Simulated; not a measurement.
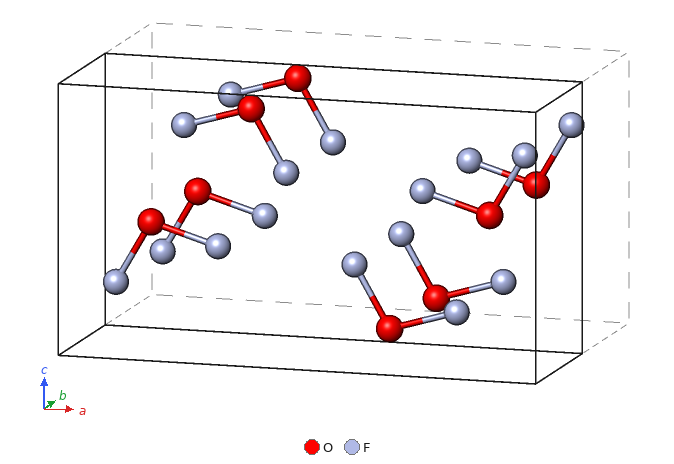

An orthographic ball-and-stick view of the structure, slightly off an axis. The picture spans 1×2×1 cells, one conventional unit cell being drawn with solid lines.

OF2, space group Pnma (No. 62), a = 9.57 Å, b = 3.09 Å, c = 5.32 Å, α = 90.00°, β = 90.00°, γ = 90.00°.

Results below were computed with DFT, r2SCAN, plane waves, PAW; the settings were E_cut = 500 eV, a 4×8×6 grid in reciprocal space, no spin polarisation.

Question: What is the electronic character?

Answer: An insulator at this level, with a gap of 3.40 eV, indirect; the smallest direct gap is 3.48 eV.

Question: Under what pressure is the structure?

Answer: The computed pressure is 0.7 GPa (compressed: it would expand).

Origin of the cell: a structure listed in the Materials Project. Earlier steps of the study, as a rule a relaxation of our own, may have changed the cell and positions, so they can lie some per cent off the listed ones. It went into a calculation with the program.

The r2SCAN single point behind this (12 atoms in its input) took 9.1 s of wall time on one NVIDIA H100 GPU, with 2 threads of AMD EPYC 7R13 (Zen 3). The host was shared, so the time is rough. The program was a development build.
